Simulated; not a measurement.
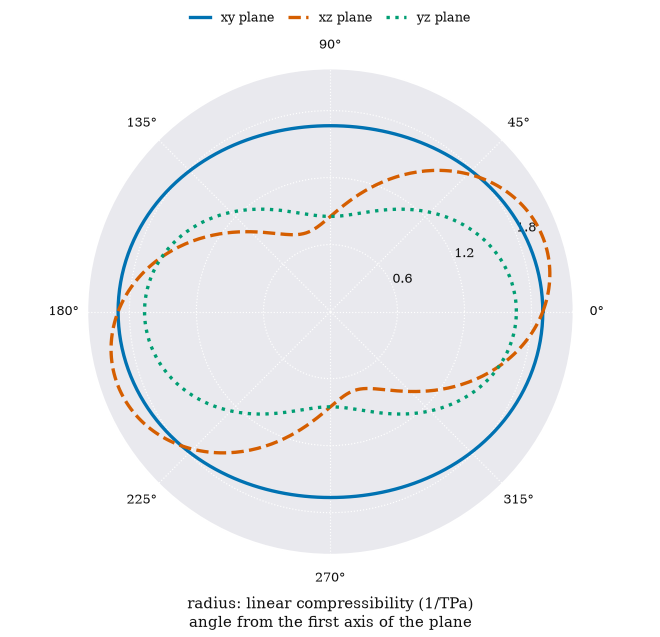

The plot gives the computed linear compressibility under hydrostatic pressure as a function of direction in the xy, xz and yz planes for GePt₃, space group C2/m (No. 12).

Starting cell:
```
CELL_PARAMETERS angstrom
3.91644 -3.90922 0.05005
3.91644 3.90922 0.05005
-3.85740 0.00000 3.89134
ATOMIC_POSITIONS crystal
Ge 0.26972 0.26972 0.49831
Ge 0.73028 0.73028 0.50169
Pt 0.26468 0.73532 0.50000
Pt 0.73532 0.26468 0.50000
Pt 0.71879 0.71879 0.04365
Pt 0.28121 0.28121 0.95635
Pt 0.80193 0.19807 0.00000
Pt 0.19807 0.80193 0.00000
```

Method: elastic stress-strain coefficients at zero temperature from small strains of the given cell, Voigt order xx yy zz yz xz xy, Cartesian axes of the cell vectors; plane waves with PAW datasets, Γ-centred k mesh. Level: PBEsol, no spin polarisation.

wave cutoff 420 eV; k mesh 8×8×10; occupations Fermi–Dirac; smearing width 0.15 eV; ions relaxed; strain amplitude 0.005.

How much does each axis shrink under pressure?

The linear compressibility is 1.9, 1.66 and 0.852 1/TPa along x, y and z.

Note: metal sensitive to the k mesh.

The PBEsol elastic-constant run behind this (8 atoms in its input) took 53 min (wall time) on 4 threads of Arm Neoverse V1, with a peak memory of 2.9 GiB. Command: `dft run input.yaml --threads 4 --pin off --max-ram 12288MiB --backend cpu --events-out ev --progress --plain --runs-dir out`. The host was shared, so the time is rough. The program was a development build.
